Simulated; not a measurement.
**Hf3Te2: densities and their changes**

Space group I4/mmm. The cell comes from a database of computed structures, not from a measurement.

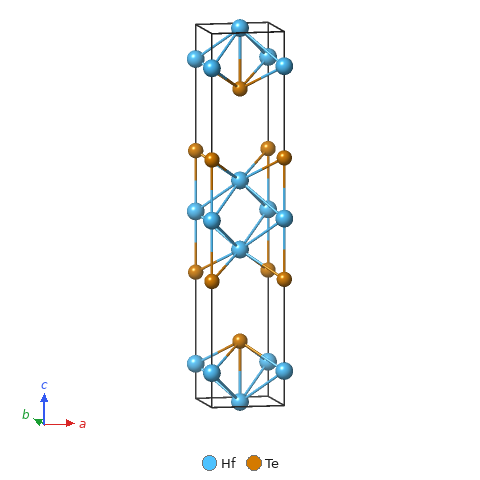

The conventional cell.

```xyz
10
Lattice="3.6837 0.0000 0.0000 0.0000 3.6837 0.0000 0.0000 0.0000 18.7169" Properties=species:S:1:pos:R:3 pbc="T T T"
Hf    1.8418    1.8418    7.6288
Hf    0.0000    0.0000   16.9872
Hf    0.0000    0.0000    1.7296
Hf    1.8418    1.8418   11.0881
Hf    1.8418    1.8418    0.0000
Hf    0.0000    0.0000    9.3584
Te    0.0000    0.0000    6.3173
Te    1.8418    1.8418   15.6758
Te    1.8418    1.8418    3.0411
Te    0.0000    0.0000   12.3996
```

Level of theory: DFT PBE, scalar-relativistic, plane waves, PAW.

Core electrons are frozen (PAW), so the maps are meaningful between the atoms, not at the nuclei.

Part 1: Bonding charge

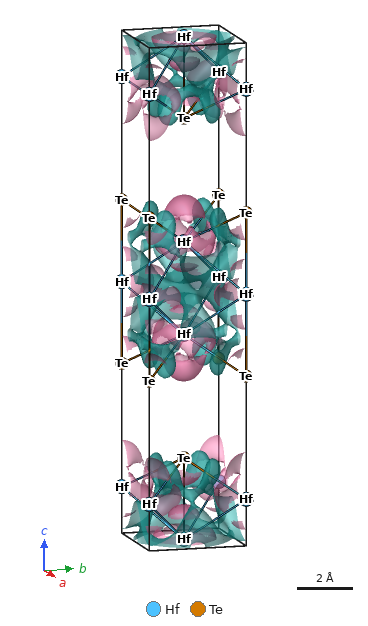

Deformation density (self-consistent density less superposed neutral spherical atoms): teal surfaces at +0.03 and pink ones at −0.03 e/Å³, in the conventional cell seen slightly off an axis (the regions close to the nuclei are left out). Cores are masked to 1.0 Å (Hf) and 0.9 Å (Te).

Read the map: where is density gained and where lost?

Answer. Hf–Te (2.92 Å): Δρ is +0.04 e/Å³ at the midpoint.
- Hf–Hf (3.13 Å): Δρ is +0.007 e/Å³ at the midpoint.
- Over the whole cell, outside the masked cores, the largest gain, 0.05 e/Å³, lies 2.0 Å from a hafnium nucleus, and the largest loss lies at the edge of the masked core of Hf.
- The rearranged charge, half the integral of |Δρ|, is about 0.22 e an atom.
- Bader charges: Hf +0.54 to +0.74 and Te −1.01 e.

Part 2: States by energy

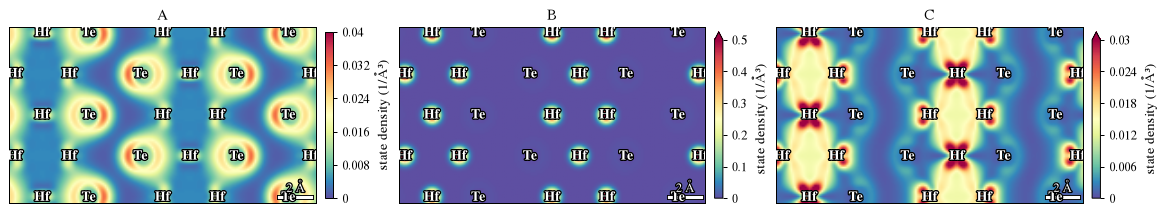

Hf3Te2: densities of the states in three energy windows, on the (11̄0) plane of the conventional cell.

The windows, about the Fermi level, are −12.8 to −10.9 eV, −4.1 to −2.0 eV and −1.2 to 0.0 eV. Which panel shows which?

Answer. Panel A: −4.1 to −2.0 eV, the middle third of the occupied valence band, mainly Te 5p (55 %) and Hf 5d (35 %).
Panel B: −12.8 to −10.9 eV, a separate group of bands, mainly Hf 4f (90 %).
Panel C: −1.2 to 0.0 eV, the filled states just under the Fermi level, mainly Hf 5d (85 %) and Te 5p (10 %).
The characters are Löwdin shares on a minimal set of atomic orbitals.

Part 3: Change of volume

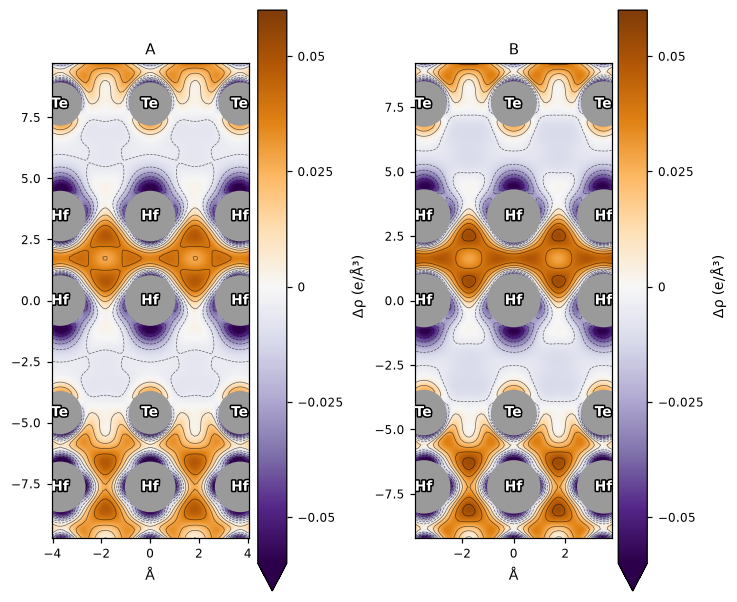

Hf3Te2: deformation density on the (010) plane of the conventional cell at two volumes, with the same fractional coordinates and one colour scale. Grey discs cover the cores.

How do the two volumes compare, and how does the bonding charge respond?

Answer. A is the larger cell: B has 85 % of the volume of A.
The pressure is 1 GPa in A and 23 GPa in B.
Bader charges in A: Hf +0.54 to +0.74 and Te −1.01 e; in B: Hf +0.54 to +0.69 and Te −0.95 e.
The rearranged charge is 0.22 e an atom in A and 0.19 e in B.
The scaled cell isn't relaxed: forces reach 2.1 eV/Å.

Part 4: Moving an atom

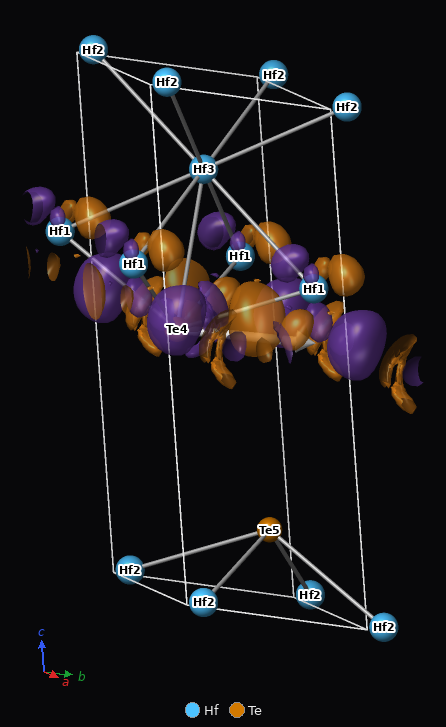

*Te4 was moved by 0.05 Å roughly along [1 2 0] in the axes of the cell drawn (arrow, not to scale). Change of the density less the rigid motion of the neutral atom's own density: orange surfaces at +0.004 and purple ones at −0.004 e/Å³, in the cell of the calculation (origin moved) seen slightly off an axis.*

How do the electrons respond beyond following the atom?

Answer. About 0.03 e is rearranged in the cell. Outside the cores the largest gain, 0.010 e/Å³, lies 1.3 Å from a hafnium nucleus and 1.7 Å from a tellurium one, and the largest loss, 0.009 e/Å³, lies 1.4 Å from a hafnium nucleus and 1.6 Å from a tellurium one.

What restoring force does the calculation give for this move?

Answer. The force on it changes by 0.33 eV/Å along the move, against it: a stiffness of about 6.6 eV/Å² for this sublattice shift.

Part 5: Putting it together

Charge passes from Hf (Pauling electronegativity 1.30) to Te (2.10), the direction that the scale predicts; the Bader charges fall short of whole formal charges, as they usually do. The two pressures give a mean stiffness −ΔP/Δln V of about 133 GPa over this range, with the atoms held at their fractional positions.

Run times: 39 s (base cell), 33 s (state densities), 36 s (scaled cell) and 3.2 min (moved atom), on 2 threads of Arm Neoverse V1 (shared host).
